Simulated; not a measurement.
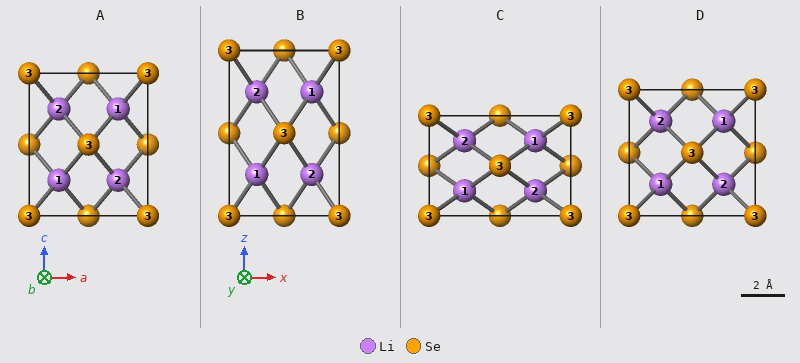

Crystalline Li2Se (Fm-3m): the ratio of the cell's length along z to its lengths across, counted as 1 for the reference, is changed at fixed volume (a tetragonal or Bain path), with the atoms kept at their fractional coordinates. x, y and z are the Cartesian axes of the input. The picture is a ball-and-stick view of the conventional cell (4 times the calculation's cell), seen along the b axis. Lengths and directions refer to the drawn axes.

These are results of DFT r2SCAN, scalar-relativistic, plane waves, PAW, not measurements. (plane-wave cutoff 500 eV; k-point mesh 8 × 8 × 8; occupations gaussian; smearing width 0.05 eV; no spin polarisation). Energies (free energies at the smearing named) are counted from the cell as listed in its source, which wasn't relaxed.

> Order these geometries by energy, lowest first.

Lowest first: D (the relative ratio 1.00, 0 meV/atom), A (the relative ratio 1.20, 72 meV/atom), C (the relative ratio 0.707, 222 meV/atom), B (the relative ratio 1.50, 414 meV/atom). Over the whole scan: the lowest computed point lies at the relative ratio 1.00 (0 meV/atom). At the ends of the scan the energy is 347 meV/atom (0.65) and 414 meV/atom (1.50). The distortion takes the space group from Fm-3m to I4/mmm. At the relative ratio 1.50 the cell of the drawing goes a 6.005 → 5.246 Å, b 6.005 → 5.246 Å, c 6.005 → 7.869 Å.

Run times: 13 of the runs behind this (r2SCAN single point; inputs of 3 atoms) took 5.8 to 13 s of wall time each (median 9.3 s), on one thread of Arm Neoverse V1. Launch command: `dft run input.yaml --threads 1 --pin off --max-ram 2560MiB --backend cpu --events-out ev --progress --plain --runs-dir out`. The hosts were shared with other jobs. The program was a development build.
